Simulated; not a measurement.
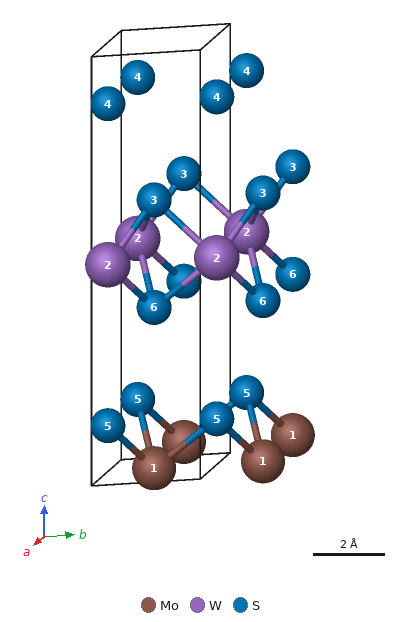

**Figure 1.** The input geometry (ball-and-stick view of the cell of the calculation, repeated 2 × 2 × 1, seen slightly off an axis; atoms are numbered from 1 in the order of the input). Near neighbours in the crystal (not all of them lie inside the picture): Mo has 6 S at 2.40 Å; W has 6 S at 2.41 Å; S has 3 W at 2.41 Å; S has 3 Mo at 2.40 Å.

**Band-structure calculation, with input and output: MoWS₄ (part 1 of 2)**

- system: MoWS₄ (P-6m2, 6 atoms in the cell)
- method: DFT, r2SCAN, plane waves, PAW, no spin polarisation

The structure derives from a Materials Project entry. The geometry comes from this level: r2scan-rvv10 (a point of a series of strains). Figures and captions count atoms from 1; the log counts them from 0 in places.

The program's output
```
scf.n_extra_bands = 5 over 26 filled bands (N_el = 52.0): the run solves 31 bands
Engine: dft, aarch64-unknown-linux-gnu
Pseudopotentials: kind: paw
Pseudopotential: Mo, paw, valence charge 14, recommended cutoff 500 eV (meta_gga), Mo.paw
Pseudopotential: W, paw, valence charge 14, recommended cutoff 500 eV (meta_gga), W.paw
Pseudopotential: S, paw, valence charge 6, recommended cutoff 500 eV (meta_gga), S.paw
Functional definition: r2SCAN
  parameter k0 = 0.174
  parameter k1 = 0.065
  parameter a1 = 4.9479
  exchange = r2scan_x(k0 = k0, k1 = k1, a1 = a1)
  correlation = r2scan_c
Crystal: 6 atoms, lattice volume = 108.562 Å³
Basis set: ecut = 500 eV, 2763 PW (Γ), exchange–correlation on 96×96×384 points (64 copies of the dense FFT grid, shifted against one another)
Bands: 31, of which v1, the nominal top of the filled ones, is band 26 counted from 1 (25 counted from 0)
Symmetry: 12 space group operations
Space group: P-6m2 (ITA 187), of the structure as read, at distance tolerance 4.8e-5 Å
k-points: 38 of 288 (time reversal used)
Non-local potential: Mo, projectors of the file, l = 0: 3, l = 1: 2, l = 2: 2, l = 3: 1
Non-local potential: W, projectors of the file, l = 0: 3, l = 1: 2, l = 2: 2, l = 3: 1
Non-local potential: S, projectors of the file, l = 0: 2, l = 1: 2, l = 2: 2
PAW form: soft (Blöchl's): semilocal exchange-correlation on the pseudo side does not see the compensation charge
PAW frozen core: Mo, regenerated for the run's functional (the file was generated under x = pbe(κ = 0.804, μ = 0.2195149727645171), c = pbe(β = 0.06672455060314922))
PAW frozen core: W, regenerated for the run's functional (the file was generated under x = pbe(κ = 0.804, μ = 0.2195149727645171), c = pbe(β = 0.06672455060314922))
PAW frozen core: S, regenerated for the run's functional (the file was generated under x = pbe(κ = 0.804, μ = 0.2195149727645171), c = pbe(β = 0.06672455060314922))
PAW one-centre angular grid: Mo, 590 points (default); XC on 160 Gauss nodes
PAW one-centre angular grid: W, 590 points (default); XC on 160 Gauss nodes
PAW one-centre angular grid: S, 302 points (default); XC on 160 Gauss nodes
Initial density: superposition of atomic densities (neutral atoms: chi_scale 0, normalization atom), corrected by the library's trained network
Initial wavefunctions: pseudopotential atomic-orbital guess
Functional: x = r2scan, c = r2scan; τ floored in thin density (d = 2e-4 eV/Å³)
SCF iter   1: F=—  HF=-18993.681519 eV  |F-HF|=—  |Δ(HF+E_count)|=         —  Δρ=9.40e-3  dr2=1.41e-1  dr2_τ=1.37e-1  ethr=1.77e-3  ⟨swp⟩=4.9  Hψ=4798  notcnv=0  defer=79
preconditioner: auto → Resta (q_TF=auto, 2.413 Å⁻¹)  ε∞=7.5  [insulator: Δε(μ)=1.072 eV  Ē_g=8.414 eV  n_scr=26 (ndim 8)  ℏωp=21.4 eV  f_vac=0.023  ε∞_Penn≈7.5]
SCF iter   2: F=—  HF=-18993.786111 eV  |F-HF|=—  |Δ(HF+E_count)|=   1.05e-1  Δρ=5.02e-3  dr2=1.75e-2  dr2_τ=4.47e-3  ethr=2.71e-4  ⟨swp⟩=2.4  Hψ=2112  notcnv=0  defer=102
SCF iter   3: F=—  HF=-18993.789551 eV  |F-HF|=—  |Δ(HF+E_count)|=   3.44e-3  Δρ=2.83e-3  dr2=7.85e-3  dr2_τ=4.16e-4  ethr=3.36e-5  ⟨swp⟩=2.2  Hψ=1675  notcnv=0  defer=114
SCF iter   4: F=—  HF=-18993.791610 eV  |F-HF|=—  |Δ(HF+E_count)|=   2.06e-3  Δρ=4.78e-4  dr2=6.64e-4  dr2_τ=3.48e-5  ethr=1.51e-5  ⟨swp⟩=3.2  Hψ=1921  notcnv=0  defer=114
SCF iter   5: F=—  HF=-18993.791571 eV  |F-HF|=—  |Δ(HF+E_count)|=   3.94e-5  Δρ=3.09e-4  dr2=3.78e-4  dr2_τ=3.09e-5  ethr=1.28e-6  ⟨swp⟩=2.2  Hψ=1719  notcnv=0  defer=114
SCF iter   6: F=—  HF=-18993.791513 eV  |F-HF|=—  |Δ(HF+E_count)|=   5.78e-5  Δρ=9.67e-5  dr2=4.70e-5  dr2_τ=1.97e-6  ethr=7.27e-7  ⟨swp⟩=2.0  Hψ=1590  notcnv=0  defer=78
SCF iter   7: F=—  HF=-18993.791505 eV  |F-HF|=—  |Δ(HF+E_count)|=   8.26e-6  Δρ=2.19e-5  dr2=1.24e-6  dr2_τ=5.21e-8  ethr=9.03e-8  ⟨swp⟩=2.1  Hψ=1664  notcnv=0  defer=63
SCF iter   8: F=-18993.791505 eV  HF=-18993.791505 eV  |F-HF|=1.90e-9  |Δ(HF+E_count)|=   1.66e-7  Δρ=5.17e-6  dr2=6.07e-8  dr2_τ=2.44e-9  ethr=1.92e-10  ⟨swp⟩=14.5  Hψ=10781  notcnv=0
SCF 1 converged in 8 iterations: F = -18993.791505 eV  dr2 = 6.07e-8
  greatest PAW one-centre occupation: 0.999 electrons in one spin orbital (limit 2), on the W atom at site 1 (counted from 0), in its partial waves of l = 0
NSCF: frozen V_eff on 6 k-points
SCF converged after 8 iterations
Free energy (F): -18993.791505 eV
Harris-Foulkes:  -18993.791505 eV  (|F-HF|=1.90e-9)
Internal energy: -18993.791505 eV  (E = F + TS)
E sigma→0 (E₀):  -18993.791505 eV
Fermi energy:    10.927654 eV
--- Per-component energies (eV) ---
  E_band       = -396.474036
  E_kinetic    = 1321.906189
  E_local      = -3826.777899  (includes V_loc(G=0)·N_el)
  E_nonlocal   = 256.257959
  E_hartree    = 1499.107030
  E_xc         = -796.211831
  E_vxc        = -896.294927  (∫ρ·V_xc dr)
  E_paw        = -14248.051943  (= ΣΔE_a)
  E_vpaw       = -297.756233  (= ΣTr[D̂ρ^β])
  E_aug_tail   = -0.000039  (compensation charges beyond the density's cutoff)
  E_vtau       = 47.984529  (kinetic-family band-sum trace: ∫τ·v_τ [+ j·A + Jᵃ·Aᵃ] dr)
  E_ewald      = -3198.772753
  E_core_change = -1.248219  (= ΣΔE_core)
  E_smearing   = -0.000000  (= −TS)
  E_closure    = -0.000000  (closes the sum)
  Σ components = -18993.791505   (vs F -18993.791505, Δ=0.00e0)
--- Forces (eV/Å), atoms counted from 1 ---
  atom   1  Mo     0.00000000    -0.00000000     0.00000000
  atom   2  W     -0.00000000    -0.00000000     0.00000000
  atom   3  S      0.00000000     0.00000000    -0.05082165
  atom   4  S      0.00000000    -0.00000000     0.05499822
  atom   5  S     -0.00000000    -0.00000000    -0.05499822
  atom   6  S      0.00000000     0.00000000     0.05082165
  max |Σ_I F_I| component: 1.02e-16 eV/Å
--- Stress (GPa, compression-positive) ---
        1.261533       0.000000       0.000000
        0.000000       1.261533       0.000000
        0.000000       0.000000       1.094669
  P = ⅓ Tr σ = 1.2059 GPa (12.059 kbar)
--- Band table (eV; the first three rows and the last of 38) ---
  k-point 0: bands = ["-65.5273", "-52.6792", "-29.1705", "-29.0035", "-29.0035", "-26.0833", "-25.8601", "-25.8601", "-5.2239", "-4.6843", "-3.5901", "-3.1801", "3.3889", "4.5023", "7.2053", "7.2922", "7.2922", "7.3472", "7.3472", "8.4996", "8.4996", "8.5904", "8.5904", "9.3845", "9.7794", "10.9277", "13.0974", "13.0974", "13.3210", "13.3210", "13.4381"]
  k-point 1: bands = ["-65.5273", "-52.6792", "-29.1705", "-29.0035", "-29.0035", "-26.0833", "-25.8601", "-25.8601", "-5.2107", "-4.7210", "-3.4481", "-3.3035", "3.6115", "4.1486", "7.2928", "7.2928", "7.3464", "7.3464", "8.0507", "8.1651", "8.5050", "8.5050", "8.5851", "8.5851", "10.5190", "10.6983", "13.0941", "13.0941", "13.3317", "13.3317", "13.4500"]
  k-point 2: bands = ["-65.5260", "-52.6763", "-29.1658", "-29.0289", "-29.0093", "-26.0776", "-25.8885", "-25.8665", "-5.1036", "-4.5754", "-3.5415", "-3.1422", "3.5273", "4.6288", "6.9828", "6.9881", "7.1139", "7.4079", "7.4597", "8.0832", "8.3264", "8.4058", "8.6356", "9.5619", "9.7810", "10.7163", "12.9974", "13.1123", "13.1939", "13.2843", "13.3789"]
  k-point 37: bands = ["-65.5050", "-52.6305", "-29.2792", "-29.2426", "-29.0912", "-26.1708", "-26.1224", "-25.9865", "-2.6385", "-2.5271", "-2.4483", "-2.3849", "4.2782", "4.4356", "4.6890", "5.2650", "5.6241", "5.8676", "6.1037", "6.2111", "7.0506", "7.2020", "7.7978", "7.8051", "10.0982", "10.3075", "11.9235", "12.2927", "13.3472", "13.8160", "13.9053"]
```

File bands.tsv
```
# k_distance	band_0	band_1	band_2	band_3	band_4	band_5	band_6	band_7	band_8	band_9	band_10	band_11	band_12	band_13	band_14	band_15	band_16	band_17	band_18	band_19	band_20	band_21	band_22	band_23	band_24	band_25	band_26	band_27	band_28	band_29	band_30
# fermi_ev = 10.927654
# lock_threshold_ev = 1e-6
# [0, 0, 0] at k_distance = 0.000000
# [0.5, 0, 0] at k_distance = 1.143849
# [0.3333333333, 0.3333333333, 0] at k_distance = 1.804251
# [0, 0, 0.5] at k_distance = 3.148890
# [0.5, 0, 0.5] at k_distance = 4.292739
# [0.3333333333, 0.3333333333, 0.5] at k_distance = 4.953141
# levels_relative_to = fermi_ev
# free_energy_ev = -18993.791505
# largest_residual_norms_ev = 8.941e-4 1.093e-4 2.423e-4 2.320e-4 2.524e-4 2.699e-4 2.670e-4 3.195e-4 9.415e-4 9.499e-4 8.050e-4 9.649e-4 8.414e-4 8.755e-4 7.677e-4 8.277e-4 1.732e-3 1.603e-3 1.048e-3 7.947e-4 9.287e-4 7.180e-4 8.084e-4 1.438e-3 1.206e-3 1.181e-3 9.977e-4 1.170e-3 9.057e-4 1.878e-3 1.337e-3
0.000000	-76.454931	-63.606812	-40.098157	-39.931126	-39.931126	-37.010952	-36.787795	-36.787795	-16.151577	-15.611974	-14.517767	-14.107740	-7.538801	-6.425401	-3.722347	-3.635491	-3.635491	-3.580446	-3.580446	-2.428047	-2.428047	-2.337208	-2.337208	-1.543182	-1.148243	0.000000	2.169776	2.169776	2.393321	2.393321	2.510424
1.143849	-76.435177	-63.563567	-40.299817	-40.027599	-40.017925	-37.199550	-36.924832	-36.882625	-13.906968	-13.650399	-13.635830	-13.465968	-7.424785	-6.833283	-6.067703	-5.803931	-5.487036	-4.853546	-4.236885	-4.149828	-2.946129	-2.756404	-2.041461	-1.841163	-1.622086	-1.440467	1.621001	2.121729	2.460861	2.925166	3.238136
1.804251	-76.432700	-63.558142	-40.206803	-40.170256	-40.018799	-37.098489	-37.050023	-36.914099	-13.566176	-13.454713	-13.376032	-13.312516	-6.671677	-6.459127	-6.250639	-5.698277	-5.352073	-5.021431	-4.648206	-4.536278	-4.163995	-4.012029	-2.993913	-2.973908	-0.848689	-0.586199	0.994945	1.364927	2.141170	2.932360	3.291658
3.148890	-76.454927	-63.606806	-40.098133	-39.931110	-39.931110	-37.010932	-36.787782	-36.787782	-16.138337	-15.648678	-14.375737	-14.231145	-7.316187	-6.779076	-3.634874	-3.634874	-3.581231	-3.581231	-2.876923	-2.762535	-2.422688	-2.422688	-2.342581	-2.342581	-0.408677	-0.229380	2.166450	2.166450	2.403997	2.403997	2.522384
4.292739	-76.435176	-63.563566	-40.299812	-40.027592	-40.017921	-37.199547	-36.924826	-36.882622	-13.903195	-13.688752	-13.595003	-13.472179	-7.401376	-6.871276	-6.057930	-5.928790	-5.163612	-5.040294	-4.219701	-4.169018	-2.889156	-2.844701	-1.994582	-1.887701	-1.579219	-1.465257	1.620021	2.150615	2.457561	2.917078	3.400182
4.953141	-76.432702	-63.558145	-40.206813	-40.170269	-40.018809	-37.098498	-37.050035	-36.914107	-13.566138	-13.454774	-13.375972	-13.312600	-6.649420	-6.492023	-6.238652	-5.662607	-5.303541	-5.060038	-4.823941	-4.716545	-3.877085	-3.725627	-3.129871	-3.122529	-0.829409	-0.620160	0.995892	1.365066	2.419526	2.888351	2.977692
```

File rho_z.tsv
```
# z_ang	rho[e/angstrom^3]
# format = dft-planar-average/11
# lattice	3.171396290	0.000000000	0.000000000
# lattice	-1.585698145	2.746509752	0.000000000
# lattice	0.000000000	0.000000000	12.463663756
# sites	6
# site	42	-0.000000000	1.831006502	0.634826306
# site	74	1.585698145	0.915503251	6.866658184
# site	16	-0.000000000	1.831006502	8.428898554
# site	16	1.585698145	0.915503251	-0.921361207
# site	16	1.585698145	0.915503251	2.191013820
# site	16	-0.000000000	1.831006502	5.304417815
0.000000	6.561012e-1
0.129830	8.224865e-1
0.259660	1.013613e0
0.389489	1.178307e0
0.519319	1.280687e0
0.649149	1.309492e0
0.778979	1.264335e0
0.908809	1.146487e0
1.038639	9.719849e-1
1.168468	7.819311e-1
1.298298	6.269617e-1
1.428128	5.366988e-1
1.557958	5.063327e-1
1.687788	5.048489e-1
1.817618	5.016502e-1
1.947447	4.854755e-1
2.077277	4.605822e-1
2.207107	4.377536e-1
2.336937	4.220801e-1
2.466767	4.072201e-1
2.596597	3.804725e-1
2.726426	3.342465e-1
2.856256	2.725724e-1
2.986086	2.074504e-1
3.115916	1.501830e-1
3.245746	1.061875e-1
3.375576	7.546850e-2
3.505405	5.588440e-2
3.635235	4.537088e-2
3.765065	4.262515e-2
3.894895	4.729939e-2
4.024725	6.000123e-2
4.154555	8.227992e-2
4.284384	1.163285e-1
4.414214	1.640467e-1
4.544044	2.242676e-1
4.673874	2.898894e-1
4.803704	3.486947e-1
4.933534	3.901271e-1
5.063363	4.133813e-1
5.193193	4.285658e-1
5.323023	4.476471e-1
5.452853	4.739112e-1
5.582683	4.994316e-1
5.712513	5.136828e-1
5.842342	5.153577e-1
5.972172	5.226379e-1
6.102002	5.684851e-1
6.231832	6.768697e-1
6.361662	8.397555e-1
6.491492	1.012699e0
6.621321	1.143442e0
6.751151	1.210846e0
6.880981	1.227002e0
7.010811	1.201053e0
7.140641	1.119978e0
7.270471	9.766147e-1
7.400300	8.009724e-1
7.530130	6.473573e-1
7.659960	5.534592e-1
7.789790	5.189207e-1
7.919620	5.154874e-1
8.049450	5.118216e-1
8.179279	4.944646e-1
8.309109	4.677783e-1
8.438939	4.427371e-1
8.568769	4.252234e-1
8.698599	4.094112e-1
8.828428	3.827201e-1
8.958258	3.369484e-1
9.088088	2.755337e-1
9.217918	2.101615e-1
9.347748	1.523257e-1
9.477578	1.076825e-1
```

Time and hardware: the r2SCAN single point behind this (6 atoms in its input) needed 11 s (wall time) on 4 threads of Arm Neoverse V1, with a peak memory of 0.64 GiB. Launch command: `dft run input.yaml --threads 4 --pin off --max-ram 4608MiB --backend cpu --events-out ev --progress --plain --runs-dir out`. The host was shared, and the program was a development build.
